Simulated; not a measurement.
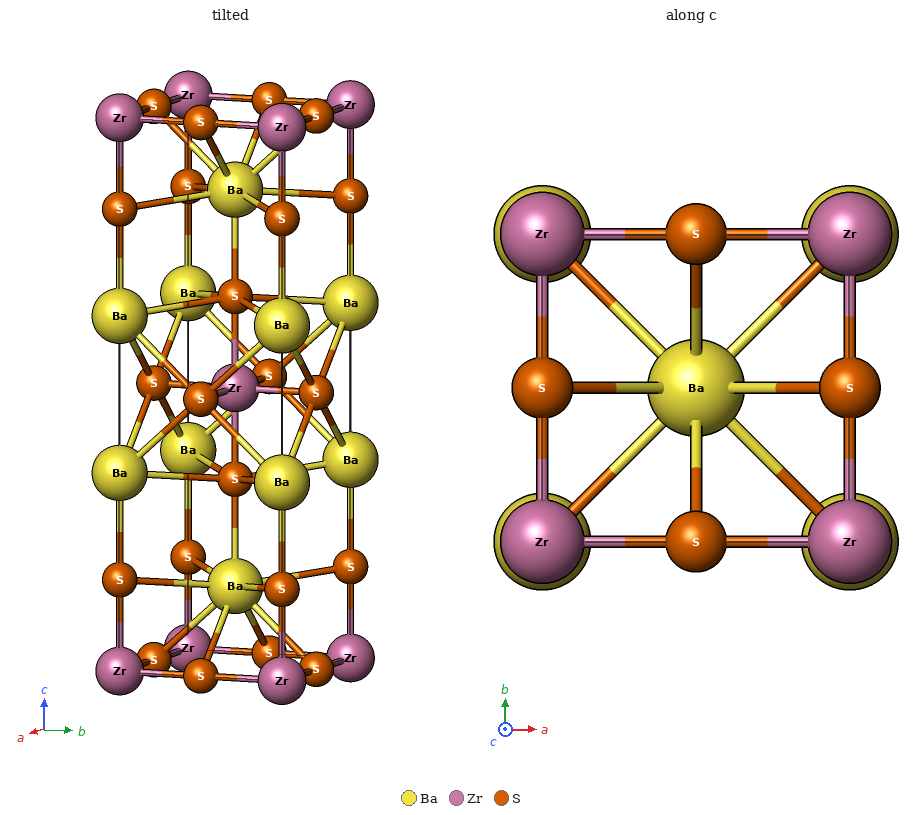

View slightly off an axis and along the c axis, drawn as a ball-and-stick model. The outline marks the conventional unit cell.

Edges and angles: a = 4.88 Å, b = 4.88 Å, c = 15.49 Å, α = 90.00°, β = 90.00°, γ = 90.00°.

The bonds drawn are Ba–S up to 3.95 Å, S–Zr up to 3.15 Å (cut-off distances).

**Which compound is drawn?**

Ba$_{2}$ZrS$_{4}$. The cell holds 4 Ba, 2 Zr, 8 S, counting shared atoms by their share.

**What lattice type does the structure have?**

Body-centred tetragonal.

**Describe the connectivity.**

With all bonds counted the structure is a three-dimensional framework. Leaving out the bonds to Ba, what remains is ZrS4 layers parallel to (001).

The structure was taken from a structure listed in the Materials Project. It was relaxed at fixed volume with DFT r2SCAN, scalar-relativistic, plane waves, PAW.

At this level of theory the run's own cell isn't at rest (compressed, at 4 GPa), so its distances can differ from those at equilibrium, the more so the softer the solid.

Timing: a run of the r2SCAN fixed-volume relaxation behind this (7 atoms in its input) needed 99 s on 2 threads of Arm Neoverse V2, with a peak memory of 1.2 GiB. The host was shared, so the time is rough. The program was a development build.
